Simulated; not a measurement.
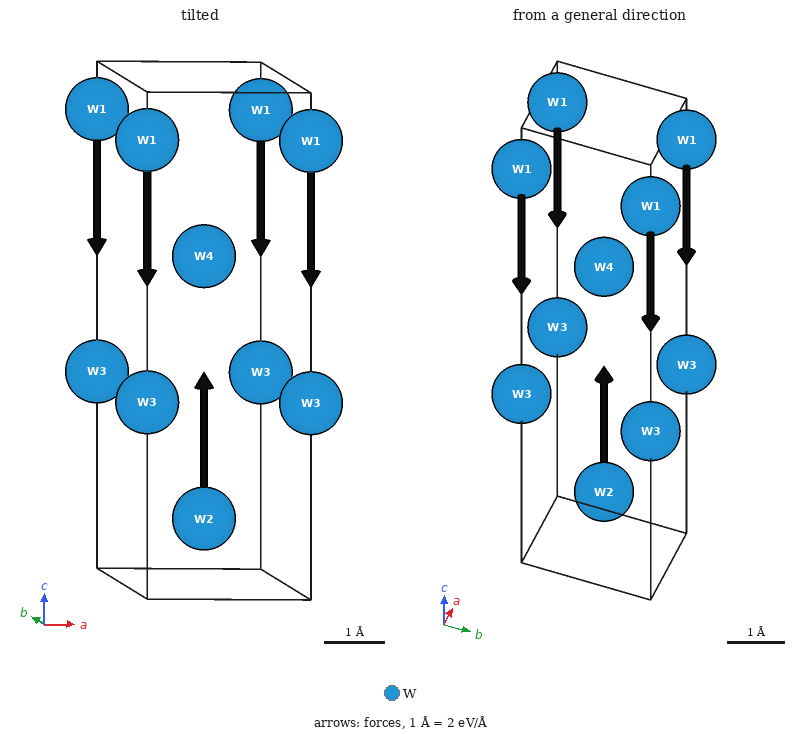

The structure above is drawn in spheres-only style and viewed slightly off an axis and from a general direction. One simulation cell is framed, with atoms on its boundary repeated. The arrows are the computed forces on the atoms.

System: W. The numbers come from DFT PBEsol, scalar-relativistic, plane waves, PAW, using a basis cut at 420 eV, a 23×23×7 sampling of the Brillouin zone, Gaussian smearing of 0.15 eV, no spin polarisation.

Q: Do the forces show a relaxed structure?

A: No. The atoms still feel forces of up to about 4 eV/Å, far above a usual threshold of 0.01 to 0.03 eV/Å.

Q: Where is the maximum force, and how large is it?

A: W1 and W2, about 4 eV/Å.

The cell started as a measured structure from the Crystallography Open Database. The crystal was then opened or pressed together across a cut. A calculation with the program used it as input.

The PBEsol single point behind this (4 atoms in its input) took 24 s on 2 threads of Arm Neoverse V1, with a peak memory of 0.96 GiB. The host was shared, so the time is rough. The program was a development build.
